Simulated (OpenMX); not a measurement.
**Cu₂O: 7 runs along one coordinate**

System: Cu₂O (Pn-3m, 6 atoms in the cell).
Method: Kohn-Sham DFT of a periodic cell, LDA, OpenMX 2013 LDA set, no spin polarisation (OpenMX 3.8.5).

The 7 runs differ only in the geometry, by an even scaling of the cell at fixed fractional positions. The structure derives from an entry of the Crystallography Open Database.

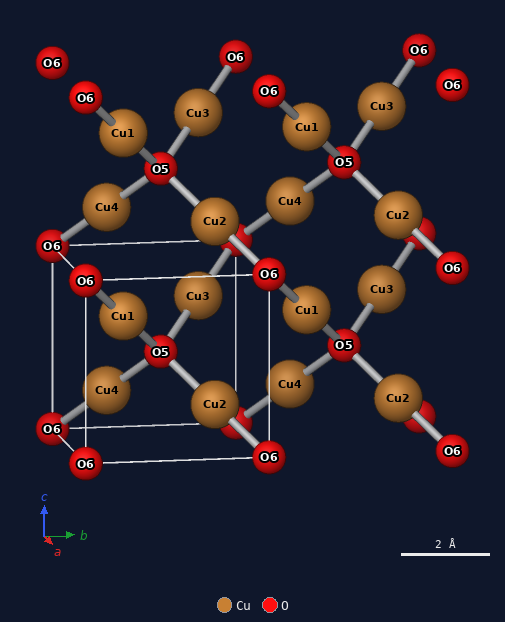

Figure 1. The structure of run 4 (ball-and-stick view of the cell of the calculation, repeated 1 × 2 × 2, seen slightly off an axis; atoms are numbered from 1 in the order of the input). An atom can appear more than once, as a periodic image.

**Input of run 4**
```
System.CurrrentDirectory             ./
System.Name                          Cu2O
DATA.PATH                            ./DFT_DATA13
level.of.stdout                      1
level.of.fileout                     0
Species.Number                       2
<Definition.of.Atomic.Species
  Cu  Cu6.0H-s3p2d2          Cu_CA13H
  O   O6.0-s2p2d1            O_CA13
Definition.of.Atomic.Species>

Atoms.Number                         6
Atoms.SpeciesAndCoordinates.Unit     FRAC
<Atoms.SpeciesAndCoordinates
    1  Cu    0.7500000000    0.2500000000    0.7500000000   9.500  9.500
    2  Cu    0.7500000000    0.7500000000    0.2500000000   9.500  9.500
    3  Cu    0.2500000000    0.7500000000    0.7500000000   9.500  9.500
    4  Cu    0.2500000000    0.2500000000    0.2500000000   9.500  9.500
    5  O     0.5000000000    0.5000000000    0.5000000000   3.000  3.000
    6  O     0.0000000000    0.0000000000    0.0000000000   3.000  3.000
Atoms.SpeciesAndCoordinates>

Atoms.UnitVectors.Unit               Ang
<Atoms.UnitVectors
     4.2600000000    0.0000000000    0.0000000000
     0.0000000000    4.2600000000    0.0000000000
     0.0000000000    0.0000000000    4.2600000000
Atoms.UnitVectors>

scf.XcType                           LDA
scf.SpinPolarization                 off
scf.ElectronicTemperature            580.226
scf.energycutoff                     500.0
scf.maxIter                          100
scf.EigenvalueSolver                 band
scf.Kgrid                            7 7 7
scf.Mixing.Type                      rmm-diisk
scf.Init.Mixing.Weight               0.05
scf.Min.Mixing.Weight                0.001
scf.Max.Mixing.Weight                0.3
scf.Mixing.History                   25
scf.Mixing.StartPulay                8
scf.criterion                        1.0e-8
scf.stress.tensor                    on
MD.Type                              nomd
Band.dispersion                      on
Band.Nkpath                          6
<Band.kpath
    8   0.000000  0.000000  0.000000    0.000000  0.500000  0.000000  G X
    8   0.000000  0.500000  0.000000    0.500000  0.500000  0.000000  X M
   11   0.500000  0.500000  0.000000    0.000000  0.000000  0.000000  M G
   14   0.000000  0.000000  0.000000    0.500000  0.500000  0.500000  G R
   11   0.500000  0.500000  0.500000    0.000000  0.500000  0.000000  R X
    8   0.500000  0.500000  0.000000    0.500000  0.500000  0.500000  M R
Band.kpath>
```

Command:
```bash
openmx Cu2O.dat -nt 1 > Cu2O.std
```

Run 2 has the same physical settings and fractional positions; its lattice vectors (Å) are:
```
   4.202425    0.000000    0.000000
   0.000000    4.202425    0.000000
   0.000000    0.000000    4.202425
```

**Results, with one run withheld**

```tsv
run	volume per atom (Å³)	free energy per atom, from the lowest run given (meV)	gap on the mesh (eV)
1	12.112	0.00	0.72
2	12.369	?	?
3	12.627	1.27	0.61
4	12.885	8.25	0.56
5	13.142	18.40	0.51
6	13.400	32.15	0.46
7	13.658	48.77	0.42
```

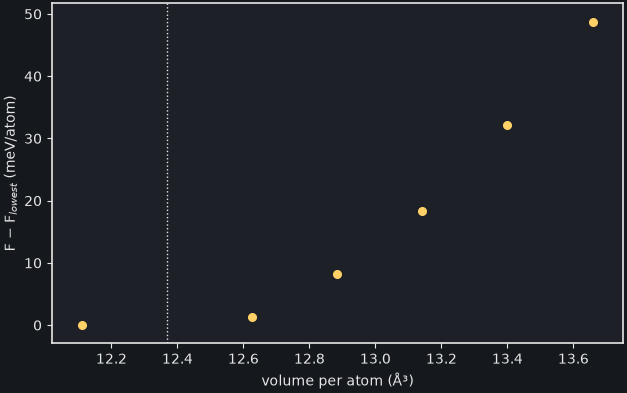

Figure 2. Free energy per atom of the runs given; the dotted line marks run 2.

What should run 2 give?

A cubic polynomial in V^(−2/3) (the Birch–Murnaghan form), fitted to the 6 runs given, misses them by at most 0.12 meV per atom. With x = V^(−2/3) − 0.18130 Å⁻², it reads F = 10.573 − 3990.3 x + 3.2986e+05 x² − 3.3956e+05 x³ (meV per atom). At run 2 it gives −1.51 meV per atom, and the run itself gives −1.80. The fit has its minimum at 12.326 Å³ per atom, where V d²F/dV² gives 131 GPa: the bulk modulus at this level, since symmetry fixes the shape and the positions. The gap on the mesh goes, without turning, from 0.72 eV in run 1 to 0.42 eV in run 7; run 2 has 0.66 eV. These are gaps of this functional on this mesh, which can miss the band edges; they aren't the measured gap.

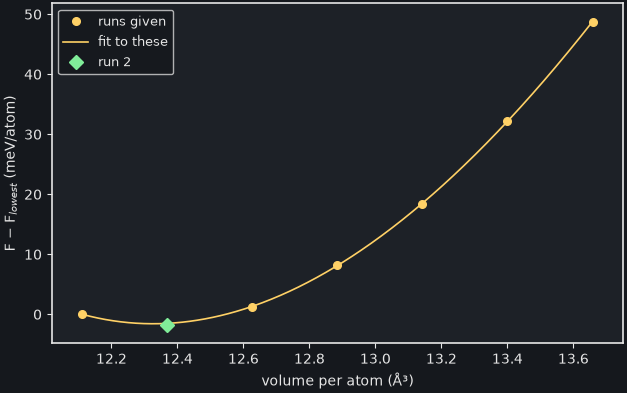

Figure 3. The fit and the withheld run.

**Some lines of the output (run 2)**
```
[...]
  Cell_Volume =    500.837152467945 (Bohr^3)
        Total energy (Hartree) at MD = 1
   kloop=0
   kloop=1
   kloop=171
```

Notes: With a small basis of atomic orbitals these values can differ much from converged plane-wave results.

Wall time of the runs with 6 atoms in the input: LDA single point (6 runs), 3.8 to 4.6 min each; LDA band structure, 5.2 min. They ran on one thread of Intel Xeon 6975P-C (Granite Rapids). This isn't a like-for-like benchmark. The hosts were shared with other jobs, which can slow a run.
